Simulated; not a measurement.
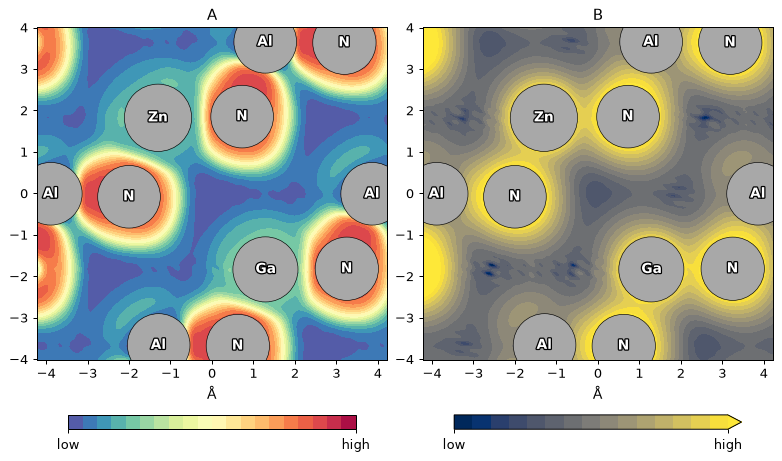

Al8ZnGa7N16 (cell with a defect): 2 fields on the (011̄) plane of the calculation cell, with unlabelled colour scales. Grey discs cover the atomic cores.

Spin-polarised.

Computed with DFT PBE, scalar-relativistic, plane waves, PAW.

Question: Which field does each panel show? The fields are: electron localisation function and valence pseudo-density.

Answer: Panel A: electron localisation function. Panel B: valence pseudo-density. From the grid: Al–N (1.89 Å): ρ is about 0.69 e/Å³ halfway; the ELF peaks at about 0.90 between the atoms. Ga–N (1.96 Å): ρ is about 0.74 e/Å³ halfway; the ELF peaks at about 0.85 in the valence shell of N, 0.7 Å from its nucleus, and is about 0.45 at the midpoint.

Cost: a run of the PBE relaxation behind this (32 atoms in its input) needed 75 s on 4 threads of Arm Neoverse V1, with a peak memory of 1.3 GiB. The host was shared, and the program was a development build.
